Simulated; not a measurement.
# Al$_{2}$Ru: a failed or faulty run and its cure

System: Al$_{2}$Ru (P1, 3 atoms in the cell).
Method of the first run: DFT r2SCAN, scalar-relativistic, plane waves, PAW, no spin polarisation.

The structure derives from a Materials Project entry. The run did not end well. Text and figures count atoms from 1; the logs count them from 0 in places.

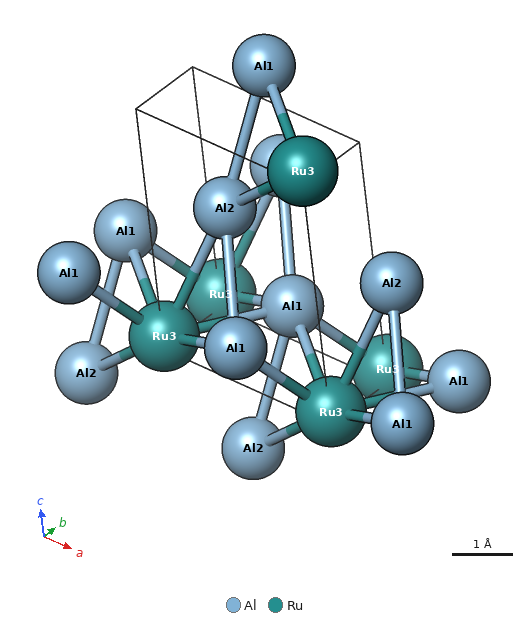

Figure 1. The structure as given in the input (ball-and-stick view of the cell of the calculation, set on other vectors, seen slightly off an axis; bonded neighbours outside the cell are drawn too; atoms are numbered from 1 in the order of the input). An atom can appear more than once, as a periodic image.

**The input, the first run**
```yaml
crystal:
  lattice:
    - [-1.56042162, 1.56042162, 4.22180559]
    - [1.56042162, -1.56042162, 4.22180559]
    - [1.56042162, 1.56042162, -4.22180559]
  atoms:
    - { symbol: Al, position: [0.6642385212, 0.6812040265, 0.1034085016] }
    - { symbol: Al, position: [0.2802211979, 0.301525907, -0.0708641331] }
    - { symbol: Ru, position: [0.0518818074, 0.0412889164, 0.047278825] }
basis:
  ecutwfc: 500
kpoints:
  mp_grid: { grid: [10, 10, 10] }
hamiltonian:
  xc: r2scan
scf:
  occupations: { method: gaussian, width: 0.1 }
output:
  forces: true
  stress: true
  eigenvalues: true
relax:
  adjacent_minimum: "off"
  f_tol: 0.005
  max_steps: 1
  cell: { stress_tol: 0.05 }
```

Launched with:
```bash
dft run input.yaml --threads 1 --pin off --max-ram 2560MiB --backend cpu --events-out ev --progress --plain --runs-dir out
```

Hardware: 1 thread of AMD EPYC (Zen 5), 16 GiB of memory available, shared host.

**Output, shortened to warnings, some set-up lines, iterations and results (the first run)**
```
Error: variable-cell relaxation did not converge after 1 steps: max|allowed force component| = 3.54e0 eV/Å (threshold 5.0e-3), largest principal stress residual = 2.16e1 GPa on the free part of the cell (threshold 5.0e-2). Raise `relax.max_steps` over both its present limit and 1, loosen the thresholds, or start from a cell closer to the target (`relax.cell.p_target` or …
Basis set: ecut = 500 eV, 1047 PW (Γ), FFT grids on a1+a3, a2+a3, a3, exchange–correlation on 96×96×144 points (64 copies of the dense FFT grid, shifted against one another)
Symmetry: 1 space group operations
k-points: 504 of 1000 (time reversal used)
Initial density: superposition of atomic densities (neutral atoms: chi_scale 0, normalization atom), corrected by the library's trained network
[...]
SCF iter   1: F=—  HF=-6972.445512 eV  |F-HF|=—  |Δ(HF+E_count)|=         —  Δρ=1.02e-2  dr2=2.71e-2  dr2_τ=4.27e-2  ethr=1.77e-3  ⟨swp⟩=5.1  Hψ=42098  notcnv=0
SCF iter   2: F=—  HF=-6972.479229 eV  |F-HF|=—  |Δ(HF+E_count)|=   3.37e-2  Δρ=5.63e-3  dr2=9.55e-3  dr2_τ=3.46e-4  ethr=1.23e-4  ⟨swp⟩=2.0  Hψ=17159  notcnv=0
SCF iter   3: F=—  HF=-6972.478446 eV  |F-HF|=—  |Δ(HF+E_count)|=   7.84e-4  Δρ=2.30e-3  dr2=2.72e-3  dr2_τ=3.48e-4  ethr=4.34e-5  ⟨swp⟩=2.3  Hψ=12735  notcnv=0
SCF iter   4: F=—  HF=-6972.477953 eV  |F-HF|=—  |Δ(HF+E_count)|=   4.93e-4  Δρ=6.51e-4  dr2=8.46e-5  dr2_τ=7.01e-6  ethr=1.23e-5  ⟨swp⟩=2.6  Hψ=12289  notcnv=0
SCF iter   5: F=—  HF=-6972.477946 eV  |F-HF|=—  |Δ(HF+E_count)|=   6.93e-6  Δρ=1.28e-4  dr2=1.00e-5  dr2_τ=5.87e-7  ethr=3.85e-7  ⟨swp⟩=2.6  Hψ=13417  notcnv=0
SCF iter   6: F=—  HF=-6972.477943 eV  |F-HF|=—  |Δ(HF+E_count)|=   2.31e-6  Δρ=3.35e-5  dr2=5.55e-7  dr2_τ=2.22e-8  ethr=4.57e-8  ⟨swp⟩=2.2  Hψ=10606  notcnv=0
SCF iter   7: F=—  HF=-6972.477943 eV  |F-HF|=—  |Δ(HF+E_count)|=   1.37e-7  Δρ=5.39e-6  dr2=1.15e-8  dr2_τ=7.94e-10  ethr=2.52e-9  ⟨swp⟩=2.6  Hψ=11513  notcnv=0
SCF iter   8: F=—  HF=-6972.477943 eV  |F-HF|=—  |Δ(HF+E_count)|=   4.40e-9  Δρ=1.58e-6  dr2=1.05e-9  dr2_τ=7.47e-11  ethr=5.23e-11  ⟨swp⟩=2.0  Hψ=11587  notcnv=0
SCF iter   9: F=—  HF=-6972.477943 eV  |F-HF|=—  |Δ(HF+E_count)|=  3.06e-10  Δρ=5.48e-7  dr2=1.74e-10  dr2_τ=6.98e-12  ethr=4.76e-12  ⟨swp⟩=2.0  Hψ=12087  notcnv=0
SCF iter  10: F=-6972.477943 eV  HF=-6972.477943 eV  |F-HF|=9.09e-13  |Δ(HF+E_count)|=  2.09e-11  Δρ=1.22e-7  dr2=4.96e-12  dr2_τ=5.02e-13  ethr=1.00e-12  ⟨swp⟩=6.1  Hψ=34983 …
SCF 1 converged in 10 iterations: F = -6972.477943 eV  dr2 = 4.96e-12
relax step   1: F+E_penalty+E_count = -6972.47794346 eV  Δ(F+E_penalty+E_count) = +0.000e0 eV  max|allowed force component| = 3.544e0 eV/Å  Δτ_max = 0.0000 Å  P = +16.910 GPa …
Step failed. What follows is not a result of the run: it is the report of the last solve that finished, which converged after 10 SCF iterations.
Free energy (F): -6972.477943 eV
Harris-Foulkes:  -6972.477943 eV  (|F-HF|=9.09e-13)
Internal energy: -6972.473747 eV  (E = F + TS)
E sigma→0 (E₀):  -6972.475845 eV
Entropy (-TS):   -0.004197 eV (-1.399 meV/atom)
Fermi energy:    14.180050 eV
--- Per-component energies (eV) ---
  E_band       = -163.715696
  E_kinetic    = 572.058309
  E_local      = -2202.298525  (includes V_loc(G=0)·N_el)
  E_nonlocal   = 364.835477
  E_hartree    = 826.572756
  E_xc         = -261.899921
  E_vxc        = -335.785970  (∫ρ·V_xc dr)
  E_paw        = -4427.139452  (= ΣΔE_a)
  E_vpaw       = -237.709082  (= ΣTr[D̂ρ^β])
  E_aug_tail   = 0.000087  (compensation charges beyond the density's cutoff)
  E_vtau       = 22.038435  (kinetic-family band-sum trace: ∫τ·v_τ [+ j·A + Jᵃ·Aᵃ] dr)
  E_ewald      = -1844.171306
  E_core_change = -0.431172  (= ΣΔE_core)
  E_smearing   = -0.004197  (= −TS)
  E_closure    = 0.000000  (closes the sum)
  Σ components = -6972.477943   (vs F -6972.477943, Δ=0.00e0)
--- Forces (eV/Å), atoms counted from 1 ---
  atom   1  Al    -2.32063159    -1.19467727     3.54393398
  atom   2  Al     0.75461714     0.85710866    -0.01969261
  atom   3  Ru     1.56601524     0.33756932    -3.52423850
  max |Σ_I F_I| component: 2.87e-6 eV/Å
--- Stress (GPa, compression-positive) ---
       14.150974       4.167202      -2.253113
        4.167202      15.687075       1.118380
       -2.253113       1.118380      20.893074
  P = ⅓ Tr σ = 16.9104 GPa (169.104 kbar)
End of that report.
Error: variable-cell relaxation did not converge after 1 steps: max|allowed force component| = 3.54e0 eV/Å (threshold 5.0e-3), largest principal stress residual = 2.16e1 GPa on the free part of the cell (threshold 5.0e-2). Raise `relax.max_steps` over both its present limit and 1, loosen the …
```

Question: What went wrong, and how is the input to be mended?

Answer: The run did not converge: “variable-cell relaxation did not converge after 1 steps: max|allowed force component| = 3.54e0 eV/Å (threshold 5.0e-3), largest principal stress residual = 2.16e1 GPa on the free part of the cell (threshold 5.0e-2). Raise `relax.max_steps` over both its present limit and 1, loosen the thresholds, or start from a cell closer to the target (`relax.cell.p_target` or `relax.cell.sigma_target`) …” Its last values aren't those of a finished run.

A run of the same system that converges differs from this input as follows (lines with − go, lines with + come):
```diff
-  max_steps: 1
+  max_steps: 100
```

**Output, shortened to warnings, some set-up lines, iterations and results (the second run)**
```
Basis set: ecut = 500 eV, 1047 PW (Γ), FFT grids on a1+a3, a2+a3, a3, exchange–correlation on 96×96×144 points (64 copies of the dense FFT grid, shifted against one another)
Symmetry: 1 space group operations
k-points: 504 of 1000 (time reversal used)
Initial density: superposition of atomic densities (neutral atoms: chi_scale 0, normalization atom), corrected by the library's trained network
[...]
SCF iter   1: F=—  HF=-6972.445512 eV  |F-HF|=—  |Δ(HF+E_count)|=         —  Δρ=1.02e-2  dr2=2.71e-2  dr2_τ=4.27e-2  ethr=1.77e-3  ⟨swp⟩=5.1  Hψ=42098  notcnv=0
SCF iter   2: F=—  HF=-6972.479229 eV  |F-HF|=—  |Δ(HF+E_count)|=   3.37e-2  Δρ=5.63e-3  dr2=9.55e-3  dr2_τ=3.46e-4  ethr=1.23e-4  ⟨swp⟩=2.0  Hψ=17159  notcnv=0
SCF iter   3: F=—  HF=-6972.478446 eV  |F-HF|=—  |Δ(HF+E_count)|=   7.84e-4  Δρ=2.30e-3  dr2=2.72e-3  dr2_τ=3.48e-4  ethr=4.34e-5  ⟨swp⟩=2.3  Hψ=12735  notcnv=0
SCF iter   4: F=—  HF=-6972.477953 eV  |F-HF|=—  |Δ(HF+E_count)|=   4.93e-4  Δρ=6.51e-4  dr2=8.46e-5  dr2_τ=7.01e-6  ethr=1.23e-5  ⟨swp⟩=2.6  Hψ=12289  notcnv=0
SCF iter   5: F=—  HF=-6972.477946 eV  |F-HF|=—  |Δ(HF+E_count)|=   6.69e-6  Δρ=1.28e-4  dr2=1.00e-5  dr2_τ=5.87e-7  ethr=3.85e-7  ⟨swp⟩=2.6  Hψ=13417  notcnv=0
[... 46 lines ...]
SCF iter   3: F=—  HF=-6973.773635 eV  |F-HF|=—  |Δ(HF+E_count)|=   1.33e-6  Δρ=3.12e-6  dr2=8.35e-9  dr2_τ=9.20e-10  ethr=1.56e-10  ⟨swp⟩=2.0  Hψ=10948  notcnv=0
SCF iter   4: F=—  HF=-6973.773635 eV  |F-HF|=—  |Δ(HF+E_count)|=   8.78e-9  Δρ=2.99e-6  dr2=7.13e-10  dr2_τ=7.77e-10  ethr=3.80e-11  ⟨swp⟩=2.4  Hψ=11202  notcnv=0
SCF iter   5: F=-6973.773635 eV  HF=-6973.773635 eV  |F-HF|=7.28e-12  |Δ(HF+E_count)|=   8.27e-9  Δρ=1.46e-7  dr2=4.81e-12  dr2_τ=1.23e-12  ethr=1.00e-12  ⟨swp⟩=4.4  Hψ=37402 …
SCF 7 converged in 5 iterations: F = -6973.773635 eV  dr2 = 4.81e-12
relax step   7: F+E_penalty+E_count = -6973.77363533 eV  Δ(F+E_penalty+E_count) = -8.929e-6 eV  max|allowed force component| = 7.823e-4 eV/Å  Δτ_max = 0.0000 Å  P = +0.006 …
basis re-selected at this cell: Δ(F+E_penalty+E_count) = -8.929e-6 eV, ΔP = -0.001 GPa vs the last step (what re-selecting the basis moved, of the pressure what is left beyond the Pulay correction that the steps carried, after the strain that the cell walked since its last selection, with what the …
SCF converged after 5 iterations
Free energy (F): -6973.773635 eV
Harris-Foulkes:  -6973.773635 eV  (|F-HF|=7.28e-12)
Internal energy: -6973.773012 eV  (E = F + TS)
E sigma→0 (E₀):  -6973.773324 eV
Entropy (-TS):   -0.000624 eV (-0.208 meV/atom)
Fermi energy:    14.129969 eV
--- Per-component energies (eV) ---
  E_band       = -161.587319
  E_kinetic    = 566.700186
  E_local      = -2143.492522  (includes V_loc(G=0)·N_el)
  E_nonlocal   = 362.371911
  E_hartree    = 800.532298
  E_xc         = -260.643590
  E_vxc        = -333.817499  (∫ρ·V_xc dr)
  E_paw        = -4425.976975  (= ΣΔE_a)
  E_vpaw       = -236.194738  (= ΣTr[D̂ρ^β])
  E_aug_tail   = 0.000085  (compensation charges beyond the density's cutoff)
  E_vtau       = 21.780728  (kinetic-family band-sum trace: ∫τ·v_τ [+ j·A + Jᵃ·Aᵃ] dr)
  E_ewald      = -1872.833232
  E_core_change = -0.431172  (= ΣΔE_core)
  E_smearing   = -0.000624  (= −TS)
  E_closure    = 0.000000  (closes the sum)
  Σ components = -6973.773635   (vs F -6973.773635, Δ=0.00e0)
--- Forces (eV/Å), atoms counted from 1 ---
  atom   1  Al     0.00012492     0.00003474     0.00078150
  atom   2  Al     0.00002720     0.00007873    -0.00077153
  atom   3  Ru    -0.00015392    -0.00011571    -0.00001233
  max |Σ_I F_I| component: 2.36e-6 eV/Å
--- Stress (GPa, compression-positive) ---
        0.005915      -0.000867       0.000964
       -0.000867       0.012134       0.000488
        0.000964       0.000488       0.000900
  P = ⅓ Tr σ = 0.0063 GPa (0.063 kbar)
--- Relaxed structure (6 steps of the walk, 6 accepted, 1 SCFs on fresh bases) ---
  F+E_penalty+E_count = -6973.77363533 eV   max|allowed force component| = 7.823e-4 eV/Å   (the final SCF, on the basis selected at the relaxed cell)
  cell:  # Å, volume = 41.1492 Å³
    - [-1.560895267838601, 1.5608334317417563, 4.222505508090038]
    - [1.5608728895179214, -1.560844464967459, 4.222501314829334]
    - [1.5609045295570274, 1.5608537266858855, -4.2225095860807365]
  atoms:
[...]
```

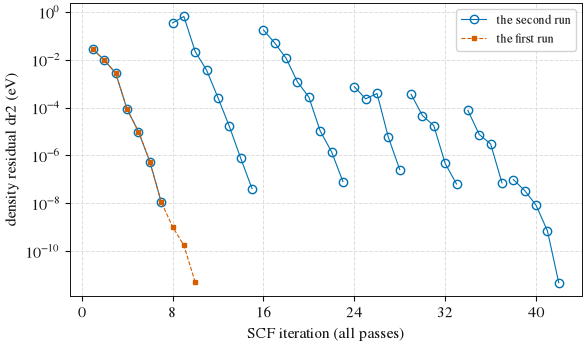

Figure 2. Convergence of the two runs: density residual dr2 against the SCF iteration. A break in a curve parts two SCF passes. The second run takes 42 iterations in all, and the first run stops after 10.

**The two runs side by side**

```csv
quantity,the first run,the second run
outcome,not converged,converged
free energy per atom (eV),–,−2324.5912
gap on the mesh (eV),–,0.08
pressure (GPa),–,0.01
volume per atom (Å³),–,13.72
largest force (eV/Å),–,0.001
SCF iterations,–,42
irreducible k-points,–,504
wall time (shared host),25 s,2.3 min
```
